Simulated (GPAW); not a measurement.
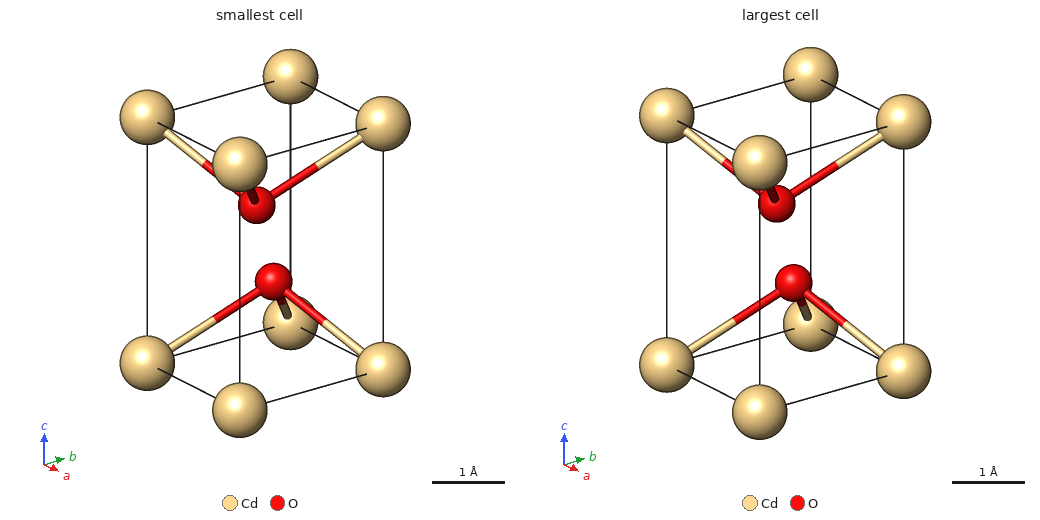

CdO₂, cadmium iodide (CdI₂, 1T) type, space group P-3m1 (No. 164), relaxed (cell and atoms, zero pressure) with five choices of dispersion term on top of PBEsol; the smallest and the largest of the relaxed conventional cells are drawn to one scale (sticks follow a distance rule). The start was a structure listed in the Materials Project. It needn't be the stable form of this composition.

Alike in all runs: GPAW 26.7.0; functional PBEsol; potentials PAW data sets generated in the run's folder for this functional; cutoff 800 eV; k mesh 7 × 7 × 5 on the run's cell of 3 atoms; occupations fermi-dirac, width 0.05 eV; no spin polarisation; no spin-orbit coupling. All runs are metallic.

```tsv
level	volume (Å³/atom)	a (Å)	c (Å)
D3(BJ)	11.34	3.334	3.533
D4	11.40	3.338	3.545
D3(BJ)-ATM	?	?	?
D3	11.43	3.342	3.545
none	11.60	3.348	3.584
```

Fill in the row of D3(BJ)-ATM.

Answer. Volume 11.39 Å³/atom; a 3.336 Å; c 3.544 Å. That is between D3(BJ) and D4 in volume.

Order the levels by the relaxed volume, smallest first.

Answer. D3(BJ) (11.34 Å³/atom), D3(BJ)-ATM (11.39 Å³/atom), D4 (11.40 Å³/atom), D3 (11.43 Å³/atom), none (11.60 Å³/atom). Rows within a few tenths of a per cent can't be told apart.

Caveat: semilocal functionals underestimate gaps, so a compound with a small gap can come out metallic; the grids may change between steps; the relaxed volumes lie -22 to -20 % from the starting cell; pairwise dispersion terms can overbind metals strongly.

Cost: 5 timed runs behind this (inputs of 3 atoms) took 5.6 to 11 min of wall time each (median 6.2 min), on one thread of Arm Neoverse V1. For example: PBEsol cell relaxation, 5.6 min; PBEsol+D3(BJ) cell relaxation, 6.2 min; PBEsol+D3 cell relaxation, 6.3 min; PBEsol+D4 cell relaxation, 11 min. The times give a sense of scale, and aren't a controlled comparison. The hosts were shared with other jobs.
